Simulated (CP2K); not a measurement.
# ZrS2 (P-3m1) in CP2K: reference runs

How does ZrS2 come out in PBE? The cell is run as given and disturbed, then over a range of volumes.

Program: CP2K 2026.2. These are calculated values, not measurements. Logs are shortened: lines on timing, memory, paths and dates and some standing lists are left out, and cuts for length are marked.

**Measured values to compare with.**

From “Stress-Tuned Optical Transitions in Layered 1T-MX2 (M= Hf, Zr, Sn; X= S, Se) Crystals”, 2022, arxiv:2210.12074, for a bulk crystal of ZrS2: band gap 1.68 eV (indirect).

The runs below are set against these values where they give the same quantity.

### 1 Starting point

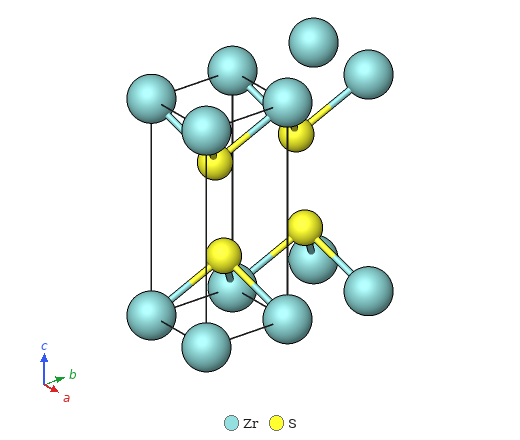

The structure, seen slightly off an axis (zirconium light teal, sulfur yellow).

The cell is a database's computed one.

### 2 Single point, PBE

zrs2_scf.inp

```
&GLOBAL
  PROJECT zrs2_scf
  RUN_TYPE ENERGY_FORCE
  PRINT_LEVEL LOW
&END GLOBAL
&FORCE_EVAL
  METHOD QS
  STRESS_TENSOR ANALYTICAL
  &DFT
    BASIS_SET_FILE_NAME BASIS_MOLOPT_UZH
    POTENTIAL_FILE_NAME POTENTIAL_UZH
    &MGRID
      CUTOFF 450
      REL_CUTOFF 60
      NGRIDS 4
    &END MGRID
    &QS
      METHOD GPW
      EPS_DEFAULT 1.0E-10
    &END QS
    &KPOINTS
      SCHEME MONKHORST-PACK 8 8 5
      GAMMA_CENTERED T
      SYMMETRY T
      SYMMETRY_BACKEND SPGLIB
    &END KPOINTS
    &SCF
      SCF_GUESS ATOMIC
      EPS_SCF 1.0E-6
      MAX_SCF 100
      ADDED_MOS 15
      CHOLESKY OFF
      EPS_EIGVAL 1.0E-7
      &DIAGONALIZATION ON
        ALGORITHM STANDARD
      &END DIAGONALIZATION
      &MIXING ON
        METHOD BROYDEN_MIXING
        ALPHA 0.4
        BETA 1.5
        NBUFFER 8
      &END MIXING
      &SMEAR ON
        METHOD FERMI_DIRAC
        ELECTRONIC_TEMPERATURE [K] 580.226
      &END SMEAR
    &END SCF
    &XC
      &XC_FUNCTIONAL
        &GGA_X_PBE
        &END GGA_X_PBE
        &GGA_C_PBE
        &END GGA_C_PBE
      &END XC_FUNCTIONAL
    &END XC
    &PRINT
      &KPOINTS ON
      &END KPOINTS
      &MULLIKEN ON
      &END MULLIKEN
      &MO ON
        ENERGIES T
        OCCUPATION_NUMBERS T
        &EACH
          QS_SCF 0
        &END EACH
        ADD_LAST NUMERIC
      &END MO
      &LOWDIN ON
      &END LOWDIN
      &HIRSHFELD ON
        SHAPE_FUNCTION DENSITY
      &END HIRSHFELD
      &E_DENSITY_CUBE ON
        STRIDE 1
      &END E_DENSITY_CUBE
      &V_HARTREE_CUBE ON
        STRIDE 1
      &END V_HARTREE_CUBE
      &ELF_CUBE ON
        STRIDE 1
      &END ELF_CUBE
    &END PRINT
  &END DFT
  &SUBSYS
    &CELL
      A 3.6913825498 0.0000000000 0.0000000000
      B -1.8456912749 3.1968310632 0.0000000000
      C 0.0000000000 0.0000000000 6.0410770100
      PERIODIC XYZ
    &END CELL
    &COORD
      SCALED
      Zr  0.0000000000 0.0000000000 0.0000000000
      S   0.3333333333 0.6666666667 0.2379099700
      S   0.6666666667 0.3333333333 0.7620900300
    &END COORD
    &KIND Zr
      BASIS_SET TZVP-MOLOPT-PBE-GTH-q12
      POTENTIAL GTH-PBE-q12
    &END KIND
    &KIND S
      BASIS_SET TZVP-MOLOPT-PBE-GTH-q6
      POTENTIAL GTH-PBE-q6
    &END KIND
    &PRINT
      &ATOMIC_COORDINATES ON
      &END ATOMIC_COORDINATES
      &CELL ON
      &END CELL
      &SYMMETRY ON
      &END SYMMETRY
    &END PRINT
  &END SUBSYS
  &PRINT
    &FORCES ON
    &END FORCES
    &STRESS_TENSOR ON
    &END STRESS_TENSOR
  &END PRINT
&END FORCE_EVAL
```

Potentials or basis: POTENTIAL_UZH Zr GTH-PBE-q12, S GTH-PBE-q6; TZVP-MOLOPT-PBE-GTH basis.

Started as:

```sh
OMP_NUM_THREADS=1 cp2k.psmp -i zrs2_scf.inp -o zrs2_scf.out
```

zrs2_scf.out:

```text

 CP2K| version string:                                       CP2K version 2026.2
 CP2K| Input file name                                              zrs2_scf.inp

 GLOBAL| Force Environment number                                              1
 GLOBAL| Basis set file name                                    BASIS_MOLOPT_UZH
 GLOBAL| Potential file name                                       POTENTIAL_UZH
 GLOBAL| MM Potential file name                                     MM_POTENTIAL
 GLOBAL| Coordinate file name                                      __STD_INPUT__
 GLOBAL| Method name                                                        CP2K
 GLOBAL| Project name                                                   zrs2_scf
 GLOBAL| Run type                                                   ENERGY_FORCE
 GLOBAL| FFT library                                                       FFTW3
[... 6 lines left out ...]
 GLOBAL| Total number of message passing processes                             1
 GLOBAL| Number of threads for this process                                    1
 GLOBAL| CPU model name                                                  UNKNOWN

 CELL| Volume [angstrom^3]:                                            71.289097
 CELL| Vector a [angstrom]:       3.691     0.000     0.000   |a| =     3.691383
 CELL| Vector b [angstrom]:      -1.846     3.197     0.000   |b| =     3.691383
 CELL| Vector c [angstrom]:       0.000     0.000     6.041   |c| =     6.041077
 CELL| Angle (b,c), alpha [degree]:                                    90.000000
 CELL| Angle (a,c), beta  [degree]:                                    90.000000
 CELL| Angle (a,b), gamma [degree]:                                   120.000000
 CELL| Numerically orthorhombic:                                              NO
 CELL| Periodicity                                                           XYZ

 CELL_REF| Volume [angstrom^3]:                                        71.289097
 CELL_REF| Vector a [angstrom     3.691     0.000     0.000   |a| =     3.691383
 CELL_REF| Vector b [angstrom    -1.846     3.197     0.000   |b| =     3.691383
 CELL_REF| Vector c [angstrom     0.000     0.000     6.041   |c| =     6.041077
 CELL_REF| Angle (b,c), alpha [degree]:                                90.000000
 CELL_REF| Angle (a,c), beta  [degree]:                                90.000000
 CELL_REF| Angle (a,b), gamma [degree]:                               120.000000
 CELL_REF| Numerically orthorhombic:                                          NO
 CELL_REF| Periodicity                                                       XYZ
[... 10 lines left out ...]

  Total number of            - Atomic kinds:                                   2
                             - Atoms:                                          3
                             - Shell sets:                                     3
                             - Shells:                                        25
                             - Primitive Cartesian functions:                 15
                             - Cartesian basis functions:                     77
                             - Spherical basis functions:                     69

  Maximum angular momentum of- Orbital basis functions:                        3
                             - Local part of the GTH pseudopotential:          2
                             - Non-local part of the GTH pseudopotential:      4

 MODULE QUICKSTEP: ATOMIC COORDINATES IN ANGSTROM

   Atom Kind Element         X             Y             Z       Z(eff)     Mass
      1    1 Zr   40      0.000000      0.000000      0.000000  12.0000  91.2240
      2    2 S    16     -0.000000      2.131221      1.437232   6.0000  32.0650
      3    2 S    16      1.845691      1.065610      4.603845   6.0000  32.0650

 Crystal Symmetry Information
       International Symbol:                                               P-3m1
       Point Group Symbol:                                                   -3m
       Schoenflies Symbol:                                                 D3d^3
       Number of Symmetry Operations:                                         12

 SCF PARAMETERS         Density guess:                                    ATOMIC
[... 9 lines left out ...]
                        --------------------------------------------------------
                        level_shift [a.u.]:                             0.000000
                        added MOs                                        15    0
                        --------------------------------------------------------
                        Mixing method:                            BROYDEN_MIXING
                                                charge density mixing in g-space
                        --------------------------------------------------------
                        Smear method:                                FERMI_DIRAC
                        Electronic temperature [K]:                        580.2
                        Electronic temperature [a.u.]:                  1.84E-03
                        Accuracy threshold:                             1.00E-10
                        --------------------------------------------------------
                        No outer SCF

[... 51 lines left out ...]
 BRILLOUIN|    39           0.01875        0.00000        0.50000       -0.20000
 BRILLOUIN|    40           0.00937        0.00000        0.50000        0.00000
 *******************************************************************************

 Extrapolation method: initial_guess

 Number of electrons:                                                         24
 Number of occupied orbitals:                                                 12
 Number of molecular orbitals:                                                27

 Number of orbital functions:                                                 69
 Number of independent orbital functions:                                     69

 SCF WAVEFUNCTION OPTIMIZATION

  Step     Update method      Time    Convergence         Total energy    Change
  ------------------------------------------------------------------------------
     1 NoMix/Diag. 0.40E+00    2.4     1.14613642       -67.4577119528 -6.75E+01
     2 Broy./Diag. 0.40E+00    2.5     0.05521368       -67.2474785152  2.10E-01
     3 Broy./Diag. 0.40E+00    2.5     0.09300721       -67.2506848901 -3.21E-03
     4 Broy./Diag. 0.40E+00    2.5     0.01994623       -67.2150606032  3.56E-02
     5 Broy./Diag. 0.40E+00    2.5     0.00987878       -67.2179532384 -2.89E-03
     6 Broy./Diag. 0.40E+00    2.5     0.00288547       -67.2164082412  1.54E-03
     7 Broy./Diag. 0.40E+00    2.5     0.00204804       -67.2279608309 -1.16E-02
     8 Broy./Diag. 0.40E+00    2.5     0.00186310       -67.2398249322 -1.19E-02
     9 Broy./Diag. 0.40E+00    2.6     0.00009812       -67.2457095642 -5.88E-03
    10 Broy./Diag. 0.40E+00    2.6     0.00016299       -67.2457504265 -4.09E-05
    11 Broy./Diag. 0.40E+00    2.5     0.00001508       -67.2450586879  6.92E-04
    12 Broy./Diag. 0.40E+00    2.5     0.00002440       -67.2448257489  2.33E-04
    13 Broy./Diag. 0.40E+00    2.5     0.00000447       -67.2448206410  5.11E-06
    14 Broy./Diag. 0.40E+00    2.5     0.00000199       -67.2448487620 -2.81E-05
    15 Broy./Diag. 0.40E+00    2.5     0.00000032       -67.2448653074 -1.65E-05

  *** SCF run converged in    15 steps ***

  Electronic density on regular grids:        -23.9999999999        0.0000000001
  Core density on regular grids:               23.9999999978       -0.0000000022
  Total charge density on r-space grids:       -0.0000000021
  Total charge density g-space grids:          -0.0000000021

  Overlap energy of the core charge distribution:               0.00000000000189
  Self energy of the core charge distribution:               -133.51612961832728
  Core Hamiltonian energy:                                     29.68440980000294
  Hartree energy:                                              47.00641448297242
  Exchange-correlation energy:                                -10.41955991136945
  Electronic entropic energy:                                  -0.00000006071841
  Fermi energy:                                                 0.19697510214517

  Total energy:                                               -67.24486530743859
  Total energy (extrapolated to T->0):                        -67.24486527707938

 MO| EIGENVALUES AND OCCUPATION NUMBERS FOR K POINT 1
 MO|
 MO|  Index      Eigenvalue [a.u.]        Eigenvalue [eV]             Occupation
 MO|      1              -1.618836             -44.050778               2.000000
 MO|      2              -0.816395             -22.215250               2.000000
 MO|      3              -0.813753             -22.143346               2.000000
 MO|      4              -0.811817             -22.090673               2.000000
 MO|      5              -0.243458              -6.624840               2.000000
 MO|      6              -0.236290              -6.429781               2.000000
[... 453 lines left out ...]
 MO|     26               0.736387              20.038110               0.000000
 MO|     27               0.740440              20.148396               0.000000
 MO| Sum:                                                              24.000000
 MO| E(Fermi):            0.196975 a.u.          5.359965 eV

 [... the levels of further k-points ...]

 The electron density is written in Cube    file format to the file:

 zrs2_scf-ELECTRON_DENSITY-1_0.cube

 !-----------------------------------------------------------------------------!
                     Mulliken Population Analysis

 #  Atom  Element  Kind  Atomic population                           Net charge
       1     Zr       1         11.410144                              0.589856
       2     S        2          6.294928                             -0.294928
       3     S        2          6.294928                             -0.294928
 # Total charge                             24.000000                 -0.000000

 !-----------------------------------------------------------------------------!

 !-----------------------------------------------------------------------------!
                           Hirshfeld Charges

  #Atom  Element  Kind  Ref Charge     Population                    Net charge
      1       Zr     1      12.000         11.667                         0.333
      2       S      2       6.000          6.167                        -0.167
      3       S      2       6.000          6.167                        -0.167

  Total Charge                                                           -0.000
 !-----------------------------------------------------------------------------!

 LOWDIN POPULATION ANALYSIS

 #  Atom  Element  Kind  Atomic population                           Net charge
       1     Zr       1         12.746993                             -0.746993
       2     S        2          5.626504                              0.373496
       3     S        2          5.626504                              0.373496
 # Total charge                             24.000000                 -0.000000

               ----- ELF is computed on the real space grid -----

 ELF is written in Cube    file format to the file:

 zrs2_scf-ELF_S1-1_0.cube

 ENERGY| Total FORCE_EVAL ( QS ) energy [hartree]            -67.244871246277114

 FORCES| Atomic forces [hartree/bohr]
 FORCES|   Atom     x               y               z               |f|
 FORCES|      1 -4.44268449E-10 -4.70313802E-10 -1.28615253E-08   1.28777872E-08
 FORCES|      2 -1.16717647E-13 -1.52425240E-08  2.79757678E-03   2.79757678E-03
 FORCES|      3  4.44347466E-10  1.57129013E-08 -2.79756392E-03   2.79756392E-03
 FORCES| Sum    -3.77004582E-14  6.35536962E-14 -1.52858932E-12
 FORCES| Total atomic force                                       1.53037437E-12

 STRESS| Analytical stress tensor [bar]
 STRESS|                        x                   y                   z
 STRESS|      x        3.84920572878E+03  -4.95731102832E-03  -1.93087448977E-03
 STRESS|      y       -4.95731102832E-03   3.84920280230E+03  -3.91867395056E-02
 STRESS|      z       -1.93087448977E-03  -3.91867395056E-02   1.35807118315E+04
 STRESS| 1/3 Trace                                             7.09304012086E+03
 STRESS| Determinant                                           2.01216898584E+11

 STRESS| Eigenvectors and eigenvalues of the analytical stress tensor [bar]
 STRESS|                        1                   2                   3
 STRESS| Eigenvalues   3.84919909668E+03   3.84920943424E+03   1.35807118317E+04
 STRESS|      x           0.598709484500      0.800966262192     -0.000000198413
 STRESS|      y           0.800966262185     -0.598709484496     -0.000004026790
 STRESS|      z           0.000003344114     -0.000002251955      0.999999999992
```

It took 52 s on 1 thread of Arm Neoverse V1, shared host; peak memory 0.35 GiB.

Results:

```yaml
Free_energy: -1829.8260 eV
Pressure: 0.7 GPa
Largest_force: 0.144 eV/Å
Band_gap_on_the_k_mesh: 1.05 eV, indirect (least direct gap 1.65 eV)
Mulliken_charges: Zr +0.59; S -0.29 e
Hirshfeld_charges: Zr +0.33; S -0.17 e
```

Forces in eV/Å, atoms in the order of the input:
```
Zr   0.000  0.000  0.000
S    0.000  0.000  0.144
S    0.000  0.000 -0.144
```

Stress tensor (GPa, compression positive):
```
0.38 0.00 0.00
0.00 0.38 0.00
0.00 0.00 1.36
```

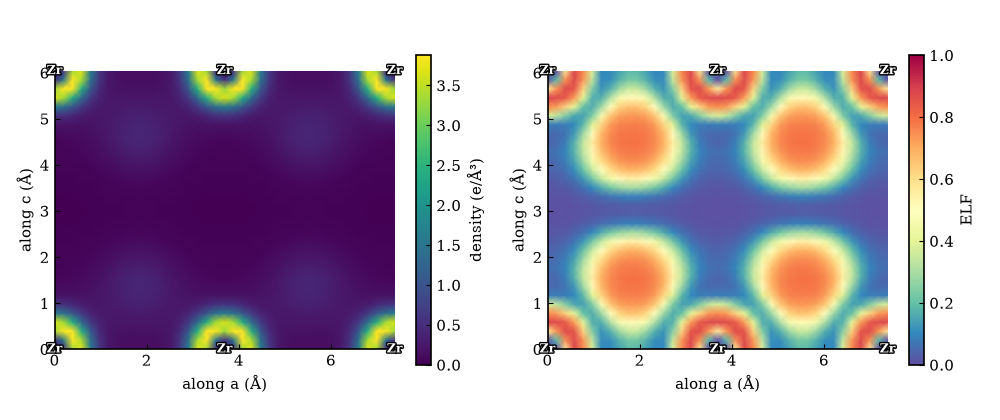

Density (left) and ELF (right) in the ac plane at y = 0.000 (fractional), which holds Zr. Only atoms in the plane are labelled.

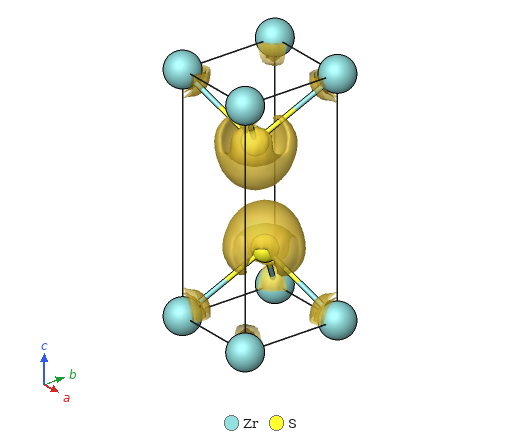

Surface of ELF = 0.85, just under the lower of the main maxima, in one cell; it is cut at the cell's faces.

ELF peaks at 0.91 beside S, off the lines to its neighbours, 0.9 Å from S.

Caveat: Mulliken charges move with the basis; an odd mesh through Γ misses points on the zone boundary, where band edges often lie; this functional lacks dispersion, which binds the layers, so pressure and spacing across them come out too large; the basis of atomic orbitals isn't converged, which shifts pressures, moduli and gaps.

[end of part 1 of 3]
